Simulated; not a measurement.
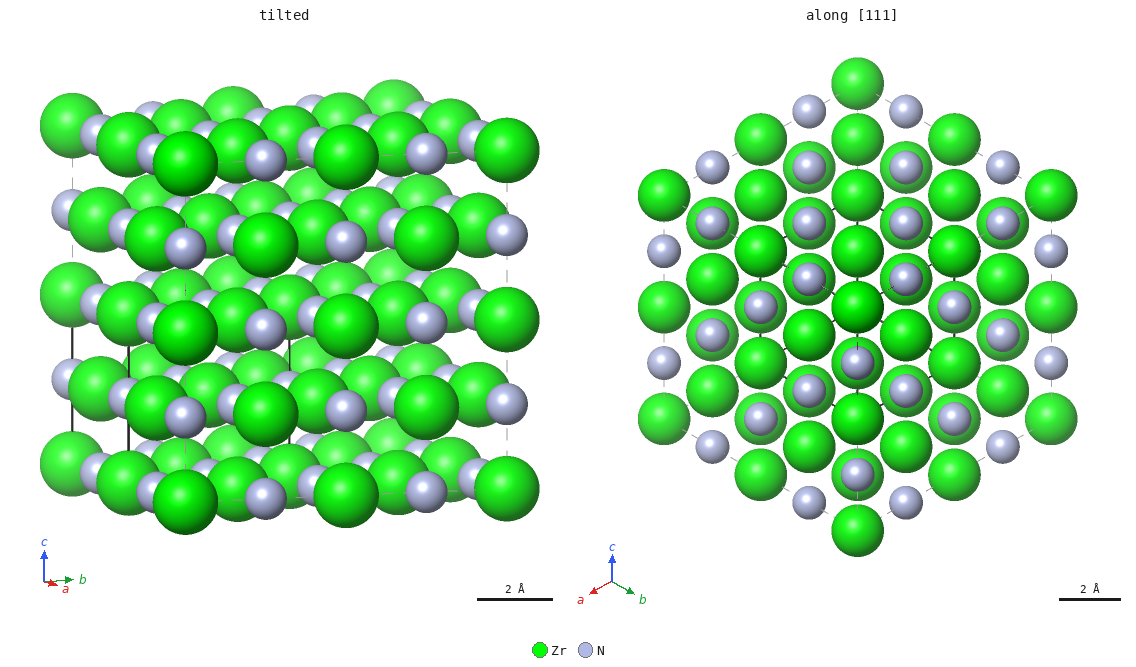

A spheres-only rendering, viewed slightly off an axis and along [111]. The drawing covers 2×2×2 cells, and the solid lines enclose one conventional unit cell.

- Its composition is ZrN.
- It belongs to space group Fm-3m (No. 225) and has a face-centred cubic lattice.
- The arrangement is known as rock salt (NaCl type).
- It has 8 atoms to the cell (4 Zr, 4 N).

The structure comes from a structure based on an entry of the Crystallography Open Database. Earlier steps of the study may have refined or changed the cell and positions. A calculation with the program used it as input.

Timing: the PBEsol single point behind this (2 atoms in its input) took 19 s of wall time on one thread (processor not recorded). The program was a development build.
